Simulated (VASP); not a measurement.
Geometry relaxation, with input and output: GaN (part 1 of 2)

GaN (Fm-3m, 2 atoms in the cell), computed with Kohn-Sham DFT of a periodic cell, PBEsol, VASP PAW PBE potentials, minimal, no spin polarisation (VASP 6.6.1).

The structure derives from a Materials Project entry.

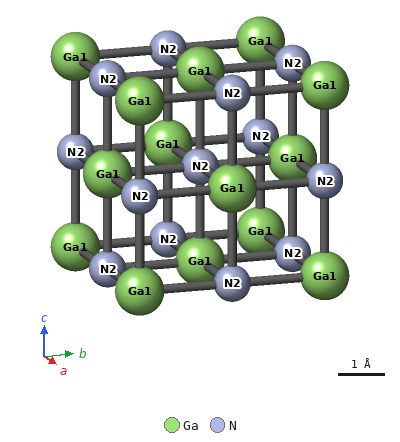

*The starting structure (ball-and-stick view of the cell 4 times as large as that of the calculation, set on its symmetry axes, seen slightly off an axis; atoms are numbered from 1 in the order of the input).*

Near neighbours in the crystal (not all of them lie inside the picture): Ga has 6 N at 2.14 Å; N has 6 Ga at 2.14 Å.

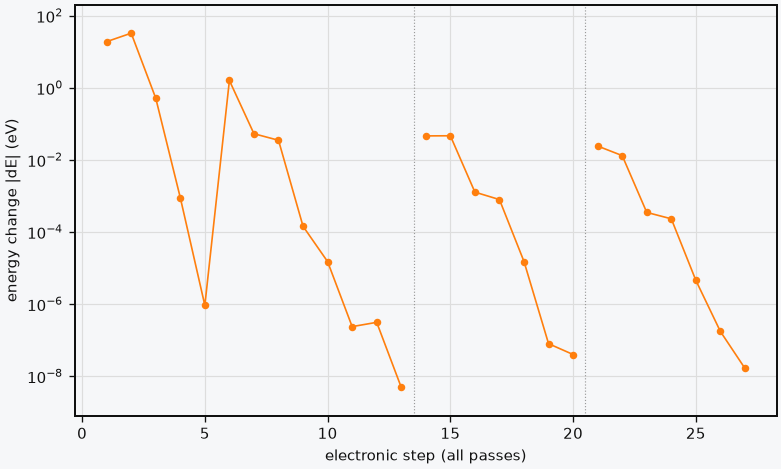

*Convergence of the self-consistent field: energy change |dE| against the electronic step. Each stretch between dotted lines is the SCF of one geometry step of a relaxation.*

The 3 ionic steps take 7 to 13 electronic steps each. The density is held fixed in the first few steps, and dE rises again when its update begins.

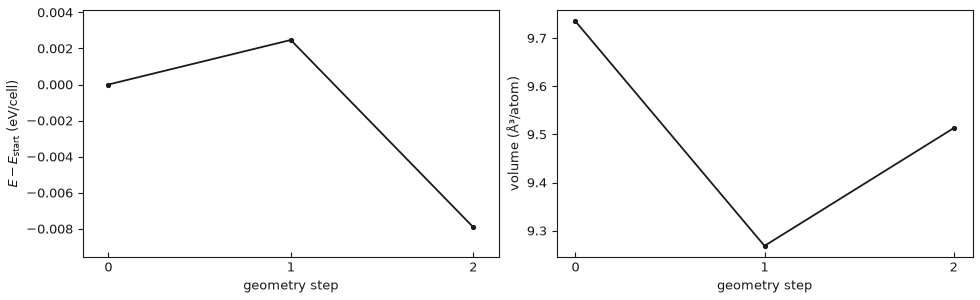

*Progress of the relaxation, step by step (steps are counted from 0).*

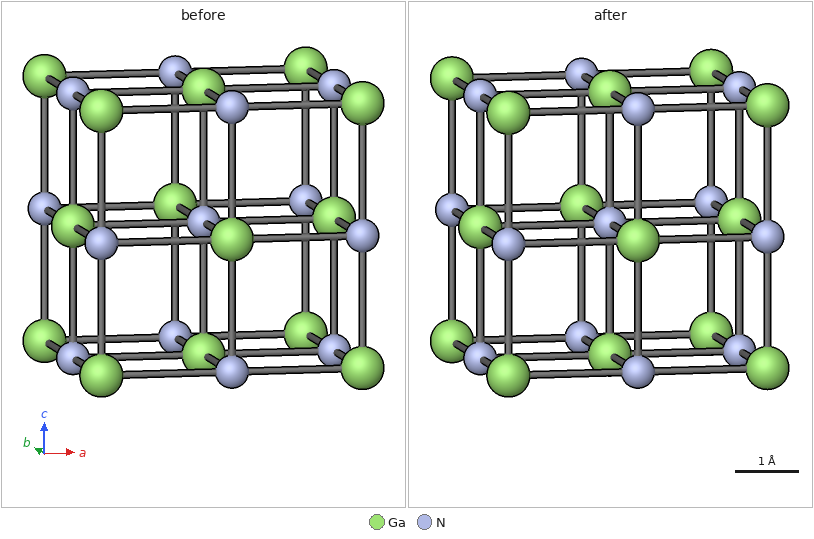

*Before (left) and after (right) the relaxation, at one scale (ball-and-stick view of the cell 4 times as large as that of the calculation, set on its symmetry axes, seen slightly off an axis).*

The atoms keep their places relative to the cell (all moves are under 0.005 Å). The volume changes by −2.3 %, with a = b = c 4.270 → 4.238 Å (−0.8 %). Distances before and after: Ga1–N2 2.135 → 2.119 Å. The space group stays Fm-3m (No. 225). After 2 geometry steps the energy has fallen by 7.9 meV per cell of the calculation. All forces vanish by symmetry, so only the cell relaxes. (Atoms are counted from 1 in the order of the input.)

The input and output of the run follow.

## INCAR
```
ALGO = Normal
EDIFF = 1E-7
EDIFFG = -0.005
ENCUT = 580
GGA = PS
IBRION = 2
ISIF = 3
ISMEAR = 0
LASPH = True
LCHARG = False
LREAL = False
LWAVE = False
NELM = 60
NSW = 90
PREC = Accurate
SIGMA = 0.02
```

## KPOINTS
```
k-points
0
Gamma
  14 14 14
```

## POSCAR
```
GaN
1.0
    0.0000000000      2.1352350000      2.1352350000
    2.1352350000      0.0000000000      2.1352350000
    2.1352350000      2.1352350000      0.0000000000
Ga N
1 1
Direct
    0.0000000000      0.0000000000      0.0000000000
    0.5000000000      0.5000000000      0.5000000000
```

Launched with:
```bash
cat potpaw_PBE.64/Ga/POTCAR potpaw_PBE.64/N/POTCAR > POTCAR
mpirun -np 1 vasp_std > vasp.out
```

## OSZICAR
```
N       E                     dE             d eps       ncg     rms          rms(c)
DAV:   1     0.188578516283E+02    0.18858E+02   -0.51317E+03  1664   0.105E+03
DAV:   2    -0.135206714790E+02   -0.32379E+02   -0.30508E+02  2464   0.161E+02
DAV:   3    -0.140304374143E+02   -0.50977E+00   -0.50977E+00  1800   0.261E+01
DAV:   4    -0.140313223041E+02   -0.88489E-03   -0.88489E-03  2360   0.104E+00
DAV:   5    -0.140313232165E+02   -0.91249E-06   -0.91246E-06  1816   0.220E-02    0.810E+00
DAV:   6    -0.124537168991E+02    0.15776E+01   -0.96662E+00  2040   0.194E+01    0.333E+00
DAV:   7    -0.124011166262E+02    0.52600E-01   -0.89410E-02  1816   0.314E+00    0.184E+00
DAV:   8    -0.123664653804E+02    0.34651E-01   -0.20364E-02  2384   0.164E+00    0.216E-01
DAV:   9    -0.123663231613E+02    0.14222E-03   -0.91902E-04  2016   0.187E-01    0.138E-01
DAV:  10    -0.123663380606E+02   -0.14899E-04   -0.42422E-05  2048   0.664E-02    0.117E-02
DAV:  11    -0.123663382951E+02   -0.23447E-06   -0.80419E-07  2376   0.987E-03    0.328E-03
DAV:  12    -0.123663379870E+02    0.30810E-06   -0.96594E-08   888   0.222E-03    0.563E-04
DAV:  13    -0.123663379918E+02   -0.48484E-08   -0.36569E-09   872   0.552E-04
   1 F= -.12366338E+02 E0= -.12366338E+02  d E =-.123663E+02
       N       E                     dE             d eps       ncg     rms          rms(c)
DAV:   1    -0.124121145110E+02   -0.45777E-01   -0.13362E+00  1816   0.110E+01    0.159E+00
DAV:   2    -0.123659283778E+02    0.46186E-01   -0.26979E-01  1880   0.360E+00    0.426E-01
DAV:   3    -0.123646667731E+02    0.12616E-02   -0.38669E-03  1744   0.708E-01    0.233E-01
DAV:   4    -0.123638825052E+02    0.78427E-03   -0.59885E-04  1888   0.198E-01    0.444E-02
DAV:   5    -0.123638674959E+02    0.15009E-04   -0.43459E-05  2240   0.565E-02    0.288E-02
DAV:   6    -0.123638675746E+02   -0.78778E-07   -0.13521E-06  1936   0.111E-02    0.253E-03
DAV:   7    -0.123638675352E+02    0.39456E-07   -0.10842E-07   880   0.245E-03
   2 F= -.12363868E+02 E0= -.12363868E+02  d E =0.247046E-02
       N       E                     dE             d eps       ncg     rms          rms(c)
DAV:   1    -0.123878298257E+02   -0.23962E-01   -0.36750E-01  1808   0.566E+00    0.840E-01
DAV:   2    -0.123748233300E+02    0.13006E-01   -0.79369E-02  1880   0.193E+00    0.220E-01
DAV:   3    -0.123744778478E+02    0.34548E-03   -0.10622E-03  1728   0.368E-01    0.124E-01
DAV:   4    -0.123742483960E+02    0.22945E-03   -0.17570E-04  1904   0.105E-01    0.222E-02
DAV:   5    -0.123742438958E+02    0.45002E-05   -0.14033E-05  2168   0.307E-02    0.145E-02
DAV:   6    -0.123742437241E+02    0.17171E-06   -0.45158E-07  1832   0.653E-03    0.148E-03
DAV:   7    -0.123742437404E+02   -0.16292E-07   -0.43033E-08   832   0.151E-03
   3 F= -.12374244E+02 E0= -.12374244E+02  d E =-.790575E-02
```

## Parts of OUTCAR
```
EDIFF = 1E-7
   EDIFFG = -0.005
   ENCUT = 580
   GGA = PS
   IBRION = 2
   ISIF = 3
   ISMEAR = 0
   LASPH = True
   LREAL = False
   NELM = 60
   NSW = 90
   PREC = Accurate

 ion  position               nearest neighbor table
   1  0.000  0.000  0.000-   2 2.14   2 2.14   2 2.14   2 2.14   2 2.14   2 2.14
   2  0.500  0.500  0.500-   1 2.14   1 2.14   1 2.14   1 2.14   1 2.14   1 2.14

  LATTYP: Found a face centered cubic cell.
 ALAT       =     4.2704700000

  Lattice vectors:

 A1 = (   0.0000000000,   2.1352350000,   2.1352350000)
 A2 = (   2.1352350000,   0.0000000000,   2.1352350000)
 A3 = (   2.1352350000,   2.1352350000,   0.0000000000)

Analysis of symmetry for initial positions (statically):
=====================================================================
 Subroutine PRICEL returns:
 Original cell was already a primitive cell.

 Routine SETGRP: Setting up the symmetry group for a
 face centered cubic supercell.

 Subroutine GETGRP returns: Found 48 space group operations
 (whereof 48 operations were pure point group operations)
 out of a pool of 48 trial point group operations.

The static configuration has the point symmetry O_h .

Analysis of symmetry for dynamics (positions and initial velocities):
=====================================================================
 Subroutine PRICEL returns:
 Original cell was already a primitive cell.

 Routine SETGRP: Setting up the symmetry group for a
 face centered cubic supercell.

 Subroutine GETGRP returns: Found 48 space group operations
 (whereof 48 operations were pure point group operations)
 out of a pool of 48 trial point group operations.

The dynamic configuration has the point symmetry O_h .

 Subroutine INISYM returns: Found 48 space group operations
 (whereof 48 operations are pure point group operations),
 and found     1 'primitive' translations

----------------------------------------------------------------------------------------

                                     Primitive cell

  volume of cell :      19.4700

  direct lattice vectors                    reciprocal lattice vectors
     0.000000000  2.135235000  2.135235000    -0.234166263  0.234166263  0.234166263
     2.135235000  0.000000000  2.135235000     0.234166263 -0.234166263  0.234166263
     2.135235000  2.135235000  0.000000000     0.234166263  0.234166263 -0.234166263

  length of vectors
     3.019678296  3.019678296  3.019678296     0.405587864  0.405587864  0.405587864

  position of ions in fractional coordinates (direct lattice)
     0.000000000  0.000000000  0.000000000
     0.500000000  0.500000000  0.500000000

  ion indices of the primitive-cell ions
   primitive index   ion index
                 1           1
                 2           2

----------------------------------------------------------------------------------------

 KPOINTS: k-points

Automatic generation of k-mesh.
 Grid dimensions read from file:
 generate k-points for:   14   14   14

 Generating k-lattice:

  Cartesian coordinates                     Fractional coordinates (reciprocal lattice)
    -0.016726162  0.016726162  0.016726162     0.071428571  0.000000000  0.000000000
     0.016726162 -0.016726162  0.016726162     0.000000000  0.071428571  0.000000000
     0.016726162  0.016726162 -0.016726162     0.000000000  0.000000000  0.071428571

  Length of vectors
     0.028970562  0.028970562  0.028970562

  Shift w.r.t. Gamma in fractional coordinates (k-lattice)
     0.000000000  0.000000000  0.000000000

 Subroutine IBZKPT returns following result:
 ===========================================

 Found    104 irreducible k-points:

 Following reciprocal coordinates:
            Coordinates               Weight
  0.000000  0.000000  0.000000      1.000000
  0.071429  0.000000  0.000000      8.000000
  0.142857  0.000000  0.000000      8.000000
  0.214286  0.000000  0.000000      8.000000
  0.285714  0.000000  0.000000      8.000000
  0.357143  0.000000  0.000000      8.000000
  0.428571  0.000000  0.000000      8.000000
  0.500000  0.000000  0.000000      4.000000
  0.071429  0.071429  0.000000      6.000000
  0.142857  0.071429  0.000000     24.000000
  0.214286  0.071429  0.000000     24.000000
  0.285714  0.071429  0.000000     24.000000
  0.357143  0.071429  0.000000     24.000000
  0.428571  0.071429  0.000000     24.000000
  0.500000  0.071429  0.000000     24.000000
 -0.428571  0.071429  0.000000     24.000000
 -0.357143  0.071429  0.000000     24.000000
 -0.285714  0.071429  0.000000     24.000000
 -0.214286  0.071429  0.000000     24.000000
 -0.142857  0.071429  0.000000     24.000000
 -0.071429  0.071429  0.000000     12.000000
  0.142857  0.142857  0.000000      6.000000
  0.214286  0.142857  0.000000     24.000000
  0.285714  0.142857  0.000000     24.000000
 [... further k-points ...]
```

Cost: the PBEsol cell relaxation behind this (2 atoms in its input) took 12 s (wall time) on one MPI rank of Intel Xeon 6975P-C (Granite Rapids). The host was shared, so the time is rough.
